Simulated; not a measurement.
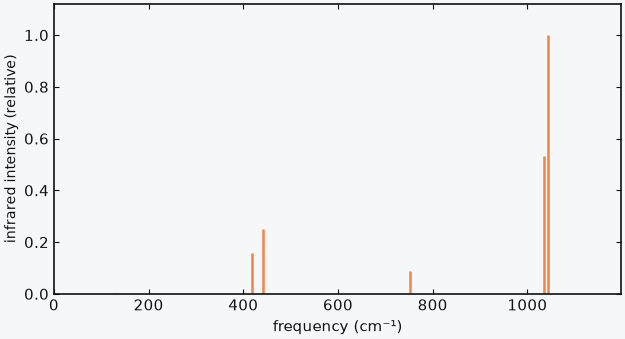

The figure shows the infrared spectrum of the zone-centre phonons for SiO₂, space group I-42d (No. 122). The spectrum is scaled to its strongest line. These are zero-field (TO) frequencies; inactive modes don't show.

The given structure:
```yaml
crystal:
  lattice:
    - [-2.51488, 2.51488, 3.68803]
    - [2.51488, -2.51488, 3.68803]
    - [2.51488, 2.51488, -3.68803]
  atoms:
    - { symbol: Si, position: [0.00000, 0.00000, 0.00000] }
    - { symbol: Si, position: [0.75000, 0.25000, 0.50000] }
    - { symbol: O, position: [0.96665, 0.62500, 0.84165] }
    - { symbol: O, position: [0.37500, 0.21665, 0.34165] }
    - { symbol: O, position: [0.78335, 0.12500, 0.15835] }
    - { symbol: O, position: [0.87500, 0.03335, 0.65835] }
```

Computed with an electronic-structure code: infrared-active and silent optical phonons at the zone centre of an insulator with atoms at rest in the given cell, intensity summed over the level, zero macroscopic field, imaginary frequencies are negative; PAW. Level: PBE, no spin polarisation.

- wave cutoff: 420 eV
- k mesh: 6×6×6
- occupations: fixed
- pressure: 0 GPa

### Which are the strongest infrared lines?

The strongest infrared line is at 1043.4 cm⁻¹, followed by 1034.5 (53 % of it), 440.6 (25 % of it) and 419.4 (16 % of it).

Cost: a run of the PBE phonon calculation behind this took 80 s of wall time on 2 threads of AMD EPYC 7B13 (Zen 3), with a peak memory of 1.2 GiB. Launch command: `dft run input.yaml --threads 2 --pin off --max-ram 7168MiB --backend cpu --events-out ev --progress --plain --runs-dir out`. The host was shared, so the time is rough. The program was a development build.
